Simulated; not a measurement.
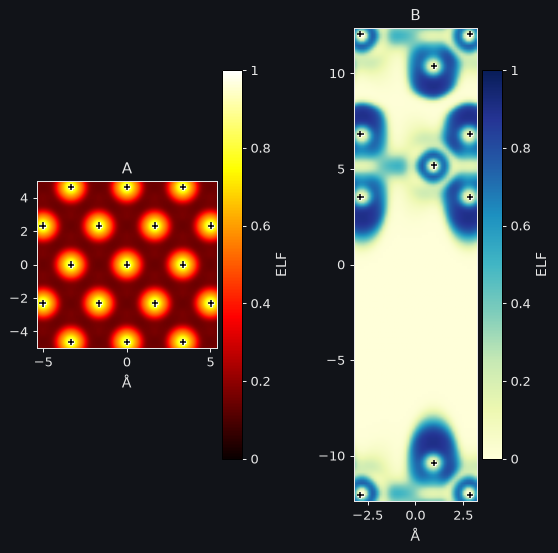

The ELF of 2 systems, each on a plane through atoms (crosses mark nuclei in the plane).

These are results of an electronic-structure code, DFT r2SCAN, scalar-relativistic, plane waves, PAW, not measurements.

System 1: WSe2, the (010) plane of the conventional cell. Space group C2/m; a structure from a database of computed crystals, not necessarily the ambient phase; changed on purpose from its base cell (strain +0.0150 x Voigt [1, 0, 0, 0, 0, 0], atoms carried along).

```
W Se
1.0
     0.00000    5.74126    0.00000
    -3.36444    0.00000    0.00000
     0.00000    0.00000   24.08179
W Se
4 8
Direct
  0.16667 0.50000 0.14239
  0.66667 0.00000 0.14239
  0.33333 0.00000 0.85761
  0.83333 0.50000 0.85761
  0.33333 0.00000 0.21135
  0.83333 0.50000 0.21135
  0.16667 0.50000 0.92662
  0.66667 0.00000 0.92662
  0.33333 0.00000 0.07338
  0.83333 0.50000 0.07338
  0.16667 0.50000 0.78865
  0.66667 0.00000 0.78865
```

System 2: Ag, the (101̄) plane of the conventional cell. Space group I4/mmm; a cell that goes back to a database of computed crystals (as listed there, or changed since), not necessarily the ambient phase; computed pressure about −4 GPa in this cell; computed without spin polarisation.

```xyz
2
Lattice="3.3567 0.0000 0.0000 0.0000 3.3567 0.0000 0.0000 0.0000 3.2224" Properties=species:S:1:pos:R:3 pbc="T T T"
Ag    0.0000    0.0000    0.0000
Ag    1.6783    1.6783    1.6112
```

Which map belongs to which system?

Answer. Panel A is system 2, Ag: the plane holds Ag. Ag–Ag (2.87 Å): the ELF is about 0.15 at the midpoint: no shared electron pair shows on this line. Panel B is system 1, WSe2: the plane holds W and Se. W–Se (2.53 Å): the ELF is about 0.55 at the midpoint.

Timing: of two timed runs behind this (r2SCAN single point), the shorter took 62 s of wall time and the longer 76 s, on one thread of Intel Xeon 6975P-C (Granite Rapids) or Intel Xeon at 2.5 GHz (Skylake/Cascade Lake). Launch command: `dft run input.yaml --threads 1 --pin off --max-ram 2560MiB --backend cpu --events-out ev --progress --plain --runs-dir out`. The hosts were shared, so the times are rough. The program was a development build.
